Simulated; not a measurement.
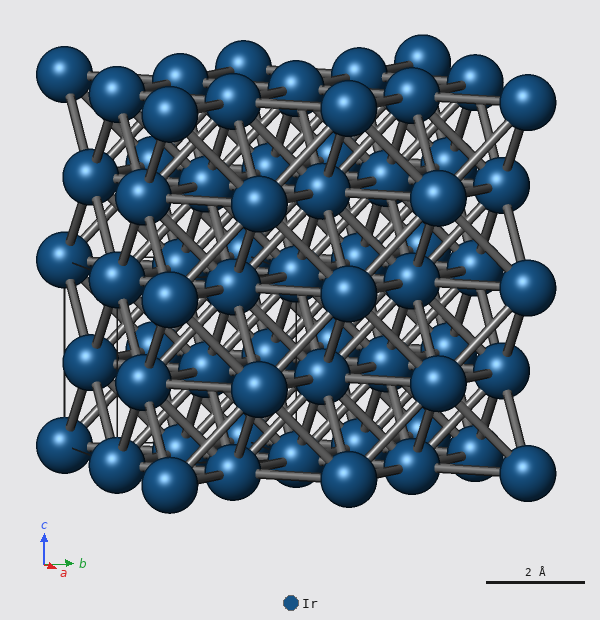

The starting point is a symmetric starting cell of Ir. Style: ball-and-stick. Shown: the conventional cell (4 times the calculation's cell), repeated 2 × 2 × 2 with one cell outlined, slightly off an axis. Lengths and directions refer to the drawn axes.

Computed with an electronic-structure code, DFT PBE, scalar-relativistic, plane waves, PAW. (plane-wave cutoff 420 eV; k-point mesh 16 × 16 × 16; occupations gaussian; smearing width 0.1 eV; no spin polarisation)

Now this is done to it. The cell is strained by +2.0 % along b and +0.5 % across it (volume +3.0 %), the atoms keeping their fractional coordinates. No relaxation follows. The starting cell wasn't computed here and needn't be at equilibrium, so pressure and forces aren't due to the change alone.

Q: What does the calculation give for the changed structure?

A: The pressure is −1.4 GPa (not all of it need come from the change, since the unchanged cell can be under pressure at this level too). The principal stresses (compression positive) are −4.8 GPa along b and 0.3 GPa across it. All forces vanish by symmetry. Near-neighbour distances before and after: Ir–Ir 2.715 → 2.728 to 2.748 Å. The space group (tolerance 0.01 Å) goes from Fm-3m (No. 225) to I4/mmm (No. 139).

The changed structure in the same view:

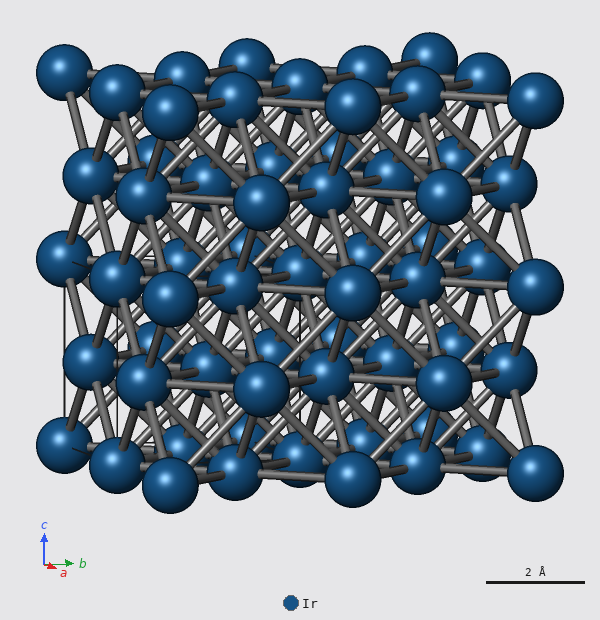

The PBE single point behind this took 2.7 s of wall time on one thread (processor not recorded). The command was `dft run input.yaml --threads 1 --pin off --max-ram 1331MiB --backend cpu --events-out ev --progress --plain --runs-dir out`. The program was a development build.
